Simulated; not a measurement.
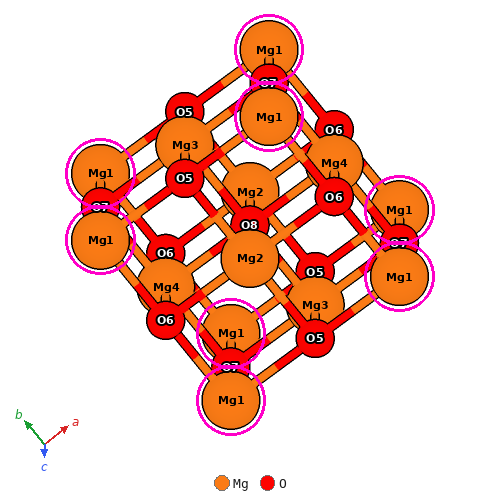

The system is MgO (Fm-3m, No. 225; 8 atoms in the cell); the picture shows the reference structure. One atom moved over a plane, all else fixed (x, y and z along the cube axes). The first coordinate is: shift of Mg1 along the Cartesian direction [1 1 0]; the second: shift of Mg1 along z. Nothing is relaxed (all other atoms fixed). Grid: 11 × 11 points; 36 points were computed and 85 follow by symmetry. Points are written as (first, second). Energies are in eV per cell, from the lowest grid point. The calculation used DFT PBEsol, scalar-relativistic, plane waves, PAW. Settings: cutoff 420 eV, k-mesh 6×6×6, gaussian smearing 0.05 eV, no spin polarisation.

Its coordinates:

```yaml
crystal:
  lattice:
    - [4.21494, 0.00000, 0.00000]
    - [0.00000, -4.21494, 0.00000]
    - [0.00000, 0.00000, -4.21494]
  atoms:
    - { symbol: Mg, position: [0.00000, 0.00000, 0.00000] }
    - { symbol: Mg, position: [0.50000, 0.50000, 0.00000] }
    - { symbol: Mg, position: [0.50000, 0.00000, 0.50000] }
    - { symbol: Mg, position: [0.00000, 0.50000, 0.50000] }
    - { symbol: O, position: [0.50000, 0.00000, 0.00000] }
    - { symbol: O, position: [0.00000, 0.50000, 0.00000] }
    - { symbol: O, position: [0.00000, 0.00000, 0.50000] }
    - { symbol: O, position: [0.50000, 0.50000, 0.50000] }
```

The input of one point:

```yaml
crystal:
  lattice:
    - [4.2149416169, 0.0, 0.0]
    - [0.0, -4.2149416169, 0.0]
    - [0.0, 0.0, -4.2149416169]
  atoms:
    - { symbol: Mg, position: [0.0, 0.0, 0.0] }
    - { symbol: Mg, position: [0.5, 0.5, 0.0] }
    - { symbol: Mg, position: [0.5, 0.0, 0.5] }
    - { symbol: Mg, position: [0.0, 0.5, 0.5] }
    - { symbol: O, position: [0.5, 0.0, 0.0] }
    - { symbol: O, position: [0.0, 0.5, 0.0] }
    - { symbol: O, position: [0.0, 0.0, 0.5] }
    - { symbol: O, position: [0.5, 0.5, 0.5] }
basis:
  ecutwfc: 420
kpoints:
  mp_grid: { grid: [6, 6, 6] }
hamiltonian:
  xc: pbesol
  pseudopotentials: { kind: paw, paw: { folder: soft_1 } }
scf:
  occupations: { method: gaussian, width: 0.05 }
output:
  forces: true
  stress: true
  eigenvalues: true
  write_density: true
  write_potential: true
  elf: true
  volumetric_format: npy
```

Range: shift of Mg1 along the Cartesian direction [1 1 0] from −0.530 to 0.530 Å; shift of Mg1 along z from −0.530 to 0.530 Å.

What will the energy surface look like?

The lowest grid point is at (0.000 Å, 0.000 Å). It is the only kind of minimum in the scanned range. The highest grid point, (−0.530 Å, −0.530 Å), lies 2.95 eV above the lowest. Near the minimum the well is nearly round, with a curvature of about 9.6 eV/Å². The gap on the k-mesh is 4.6 eV at the lowest point and runs from 4.4 to 4.6 eV over the map.

```tsv
second ↓, first →	−0.530	−0.424	−0.318	−0.212	−0.106	0.000	0.106	0.212	0.318	0.424	0.530
0.530	2.95	2.65	2.45	2.34	2.29	2.27	2.29	2.34	2.45	2.65	2.95
0.424	2.28	1.85	1.55	1.36	1.25	1.22	1.25	1.36	1.55	1.85	2.28
0.318	1.90	1.38	1.02	0.77	0.64	0.59	0.64	0.77	1.02	1.38	1.90
0.212	1.69	1.12	0.71	0.44	0.29	0.24	0.29	0.44	0.71	1.12	1.69
0.106	1.59	0.99	0.56	0.27	0.11	0.06	0.11	0.27	0.56	0.99	1.59
0.000	1.56	0.95	0.52	0.22	0.05	0.00	0.05	0.22	0.52	0.95	1.56
−0.106	1.59	0.99	0.56	0.27	0.11	0.06	0.11	0.27	0.56	0.99	1.59
−0.212	1.69	1.12	0.71	0.44	0.29	0.24	0.29	0.44	0.71	1.12	1.69
−0.318	1.90	1.38	1.02	0.77	0.64	0.59	0.64	0.77	1.02	1.38	1.90
−0.424	2.28	1.85	1.55	1.36	1.25	1.22	1.25	1.36	1.55	1.85	2.28
−0.530	2.95	2.65	2.45	2.34	2.29	2.27	2.29	2.34	2.45	2.65	2.95
```

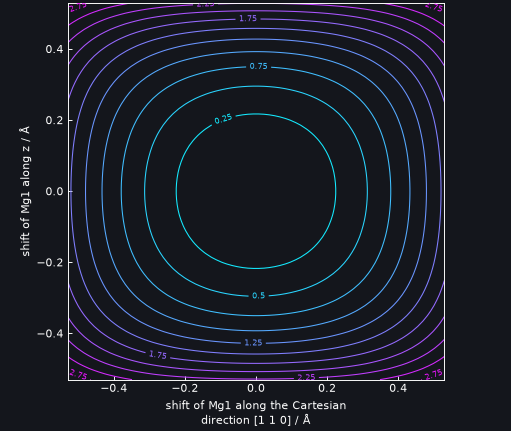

The picture shows contour lines labelled in eV. Between grid points the surface is interpolated.

Each point was launched as `dft run input.yaml --threads 2 --pin off --max-ram 4096MiB --backend cpu --events-out ev --progress --plain --runs-dir out`. Time for the 36 points that were run: 10 min on 2 threads of Arm Neoverse N1 (shared host).
